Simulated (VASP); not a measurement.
System: wurtzite ZnO, space group P6_3mc (No. 186), 4 atoms in the cell.

```cif
data_structure
_symmetry_space_group_name_H-M 'P 1'
_symmetry_Int_Tables_number 1
_cell_length_a 3.2368
_cell_length_b 3.2368
_cell_length_c 5.2239
_cell_angle_alpha 90.000
_cell_angle_beta 90.000
_cell_angle_gamma 120.000
_cell_volume 47.40
loop_
_atom_site_label
_atom_site_type_symbol
_atom_site_fract_x
_atom_site_fract_y
_atom_site_fract_z
_atom_site_occupancy
Zn1 Zn 0.33333 0.66667 0.49998 1
Zn2 Zn 0.66667 0.33333 0.99998 1
O1 O 0.66667 0.33333 0.37903 1
O2 O 0.33333 0.66667 0.87903 1
```

Method: r2SCAN, VASP PAW PBE potentials, release 64 (Zn, O), no spin polarisation, no spin-orbit coupling, 9×9×5 k mesh, 520 eV cutoff, Gaussian smearing of 0.03 eV (VASP 6.6.1).

What will the density of states look like?

There is a gap; over the k points computed it is 1.23 eV (direct to within 0.02 eV). Within the window shown, the tallest peak of the filled states lies 4.3 eV under the valence-band top, at about 12 states per eV and cell.

The PAW data sets were made with another functional. LDA, GGA and most meta-GGA functionals understate gaps. The cell was relaxed beforehand with PBEsol.

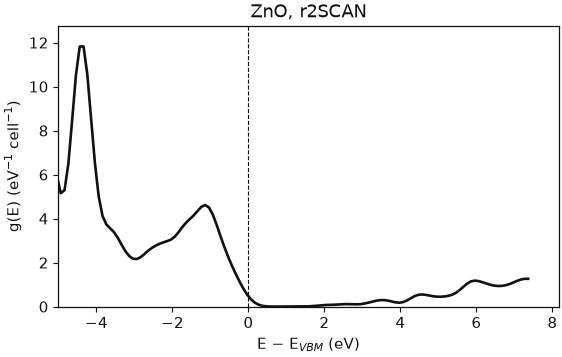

Density of states. Energies are counted from the top of the valence band. The DOS curve is built from the levels of the k mesh with Gaussians 0.55 eV wide, which also blur the band edges; ripples of that width can come from the mesh.

Cost: the r2SCAN band structure behind this (4 atoms in its input) took 2.7 min on one MPI rank of Intel Xeon 6975P-C (Granite Rapids). The command was `mpirun -np 1 vasp_std > vasp.out`. The host was shared, so the time is rough.
